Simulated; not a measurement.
# CCSDT(Q)/STO-3G run of CHF3 (trifluoromethane)

What is the vertical electron affinity of CHF3 (trifluoromethane) at CCSDT(Q)/STO-3G? 

Program for the calculation: unnamed code.

55 further runs of the same task are left out: 7 that didn't finish, 48 set aside as unsound or not needed.

**What is known from experiment.**

Trifluoromethane (CHF₃), free molecule: measured properties

The values refer to the CHF₃ molecule in the gas, except for one set of distances and angles taken in the dense fluid. The rotational constant perpendicular to the symmetry axis is 10348.74 MHz, from a compilation of rotational spectroscopy [11]. Reference works give the electric dipole moment as 1.651 D [10], 1.65 D [9] and 5.51 × 10⁻³⁰ C m [8], which are the same value within rounding.

For the geometry, an earlier gas-phase electron diffraction experiment, quoted in a later paper, gave C–F = 1.3284 ± 0.0031 Å, H–C = 1.091 ± 0.014 Å and an F–C–F angle of 108.58 ± 0.44° [6]. A compiled value of that angle is 108.6° [7].

The later paper itself combined neutron and hard X-ray diffraction on the fluid around its critical point, at tens of bar and between about 25 and 60 °C. It found C–F = 1.327 Å and H–C = 1.088 Å, with nonbonded distances of 2.153 Å for F···F and 1.995 Å for H···F [6]. Both bond lengths agree with the electron diffraction results within the uncertainties of the latter. The angles in the fluid, F–C–F = 108.4° and H–C–F = 111.0°, were not refined directly but derived from the maxima of the distance distributions [6]. The H–C–F angle is about half a degree wider than exact threefold symmetry would allow with that F–C–F angle, so the two are better not imposed together on a rigid model.

The compiled first ionisation energy is 13.86 eV [1]. X-ray photoelectron spectroscopy of the free molecule gives core-level binding energies of 299.1 ± 0.2 eV for C 1s, from work of 1970, and 694.1 ± 0.2 eV for F 1s [5]. The mean static polarisability, obtained from the dielectric constant, is 3.97 × 10⁻⁴⁰ C² m² J⁻¹ [8]; it includes the vibrational (atomic) contribution and is therefore larger than a purely electronic polarisability.

Two compiled standard enthalpies of formation of the gas, −697.51 kJ/mol [2] and −695.4 kJ/mol [4], differ by 2.1 kJ/mol. The CF₃ deformation ν₃ is listed at 697 cm⁻¹ [12], an old value but close to the modern one of roughly 700 cm⁻¹.

The remaining values are doubtful. An older compiled heat of formation, −164.5 kcal/mol [3], is some 7 to 9 kJ/mol less negative than the two above. The atomisation enthalpy from the same work, 444.6 kcal/mol [3], is tied to that heat of formation and is therefore likely to be about 2 kcal/mol too small. Zero-point energy, roughly 16 kcal/mol in this molecule, also lowers the atomisation enthalpy relative to a static electronic calculation. The C–F stretching mode ν₂ is listed at 1117 cm⁻¹ [12], an old value well below the modern one of roughly 1140 cm⁻¹, and is a poor reference for a computed frequency.

Sources

[1] a printed reference work, on gas-phase proton affinities and ionisation energies
[2] a printed reference work, on standard thermodynamic data of inorganic and organic substances
[3] a printed reference work, on atomization energies and formation heats of organic molecules
[4] a printed reference work, on standard thermodynamic properties of carbon compounds
[5] a printed reference work, on core-level binding energies of small gas molecules
[6] "The structure of fluid trifluoromethane and methylfluoride" (2000, arXiv:cond-mat/0006157)
[7] a printed reference work, on bond angles and electron pair repulsion in molecules
[8] a printed reference work, on molecular polarisabilities and hyperpolarisabilities of small molecules
[9] a printed reference work, on gas-phase electric dipole moments of small molecules
[10] a printed reference work, on electric dipole moments of small molecules
[11] a printed reference work, on rotational energy levels of symmetric rotor molecules
[12] a printed reference work, on photoelectron spectra of fluoromethanes and halogenated ethane

The runs below aren't set against these values.

## Step 1: Starting point

CHF3 has 5 atoms, charge 0, and is taken as a singlet. SMILES: `FC(F)F`. Geometry: relaxed at GFN2-xTB.

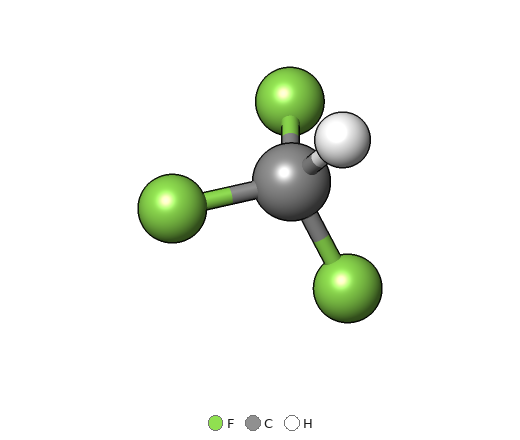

The structure, seen from a chosen angle (fluorine green, carbon grey, hydrogen white).

## Step 2: The energy at CCSDT(Q)/STO-3G

The input, molecule.yaml:

```yaml
crystal:
  periodic: [false, false, false]
  atoms:
    - {symbol: F, position_ang: [-0.667670, -0.332390, 1.075060]}
    - {symbol: C, position_ang: [0.018950, 0.054610, 0.006800]}
    - {symbol: F, position_ang: [1.042420, -0.774930, -0.157420]}
    - {symbol: F, position_ang: [-0.771270, -0.038770, -1.056390]}
    - {symbol: H, position_ang: [0.377570, 1.091490, 0.131950]}
basis:
  gaussian: {orbitals: STO-3G}
correlation: {method: ccsdt_q, frozen_orbitals: {C: 1, F: 1, H: 0}}
accuracy: high
scf: {omitted_lower_state_checks: [cluster_reference, increment]}
```

Launch:

```
$ dft run molecule.yaml --threads 1 --pin off --max-ram 2610MiB --events-out events.jsonl --progress --plain --runs-dir runs
```

What it wrote, cut to the lines that bear on the results:

```text
Warning: RAYON_NUM_THREADS=1 ignored (pool sized by the plan → 1); use --threads N
Functional definition: HF
  name "HF"
[...]
395 factors; integrals over basis functions are off by at most 3.5e-8 eV
[...]
mean field -9036.70361876 eV, -332.0927326918 hartree, gradient 1.3e-8 eV, S^2 0.000000; 0 other end points of the search recorded, 0 dependent functions left out
4 core orbitals not correlated: weight in the atoms' cores, before any rotation towards them, 1.000 or more for the frozen orbitals, at most 0.000 for the correlated occupied ones
reference -9036.70361876 eV, -332.0927326918 hartree; 13, 13 occupied and 4, 4 virtual orbitals, 395 factors
second order -2.56458112 eV of doubles, -0.00000000 eV of singles
cycle   1  -2.99215323 eV  change   -4.3e-1 eV  update   6.9e-2
[...]
cycle  20  -3.37491293 eV  change   -1.2e-9 eV  update   1.5e-9
perturbative correction -0.00131277 eV, -0.0000482433 hartree
Total energy: -9040.07984446 eV, -332.2168066976 hartree
Checks for a lower state left out: cluster_reference, increment
```

It took 0.75 s on 1 thread of Arm Neoverse V1, shared host.

## Step 3: The doublet anion at the same level

Changes to molecule.yaml since step 2:

```diff
@@ -1 +1,3 @@
+basis:
+  gaussian: {orbitals: STO-3G}
 crystal:
@@ -8,4 +10,4 @@
     - {symbol: H, position_ang: [0.377570, 1.091490, 0.131950]}
-basis:
-  gaussian: {orbitals: STO-3G}
+total_charge: -1
+magnetization: {spin_polarized: true, initial_magnetization: 1}
 correlation: {method: ccsdt_q, frozen_orbitals: {C: 1, F: 1, H: 0}}
```

Launch:

```
$ dft run molecule.yaml --threads 1 --pin off --max-ram 2610MiB --events-out events.jsonl --progress --plain --runs-dir runs
```

What it wrote, cut to the lines that bear on the results:

```text
Warning: RAYON_NUM_THREADS=1 ignored (pool sized by the plan → 1); use --threads N
[... 2 set-up lines as earlier in the session ...]
[...]
395 factors; integrals over basis functions are off by at most 3.5e-8 eV
[...]
mean field -9021.25618359 eV, -331.5250499199 hartree, gradient 2.8e-8 eV, S^2 0.765420; 12 other end points of the search recorded, 0 dependent functions left out
4 core orbitals not correlated: weight in the atoms' cores, before any rotation towards them, 1.000 or more for the frozen orbitals, at most 0.000 for the correlated occupied ones
reference -9021.25618359 eV, -331.5250499199 hartree; 14, 13 occupied and 3, 4 virtual orbitals, 395 factors
second order -1.85473901 eV of doubles, -0.00000000 eV of singles
cycle   1  -2.20561068 eV  change   -3.5e-1 eV  update   6.2e-2
[...]
cycle  66  -2.58298714 eV  change   -1.8e-9 eV  update  5.7e-10
perturbative correction -0.00224149 eV, -0.0000823732 hartree
Total energy: -9023.84141222 eV, -331.6200553196 hartree
Checks for a lower state left out: cluster_reference, increment
```

Wall time 6.6 s (1 thread of Arm Neoverse V1, shared host); peak memory 0.22 GiB.

## Step 4: What came out

At CCSDT(Q)/STO-3G, 4 core orbitals frozen:

| quantity | value |
| --- | --- |
| singlet CHF3: total energy | -332.21681 Eh |
| singlet CHF3: correlation energy (4 core orbitals frozen) | -124.1 mEh |
| singlet CHF3: T1 diagnostic | 0.008 |
| doublet anion: total energy | -331.62006 Eh |
| doublet anion: correlation energy (4 core orbitals frozen) | -95.0 mEh |
| doublet anion: ⟨S²⟩ of the reference determinant | 0.765 |
| doublet anion: T1 diagnostic | 0.035 |
| vertical electron affinity (to the doublet anion) | -16.238 eV |

What this shows: The anion lies 16.24 eV (1567 kJ/mol) above the neutral: the electron isn't bound at this level, and such a value depends on the basis. Without diffuse functions anions come out too high. In a minimal basis such a difference can be off by several eV, whatever the method.
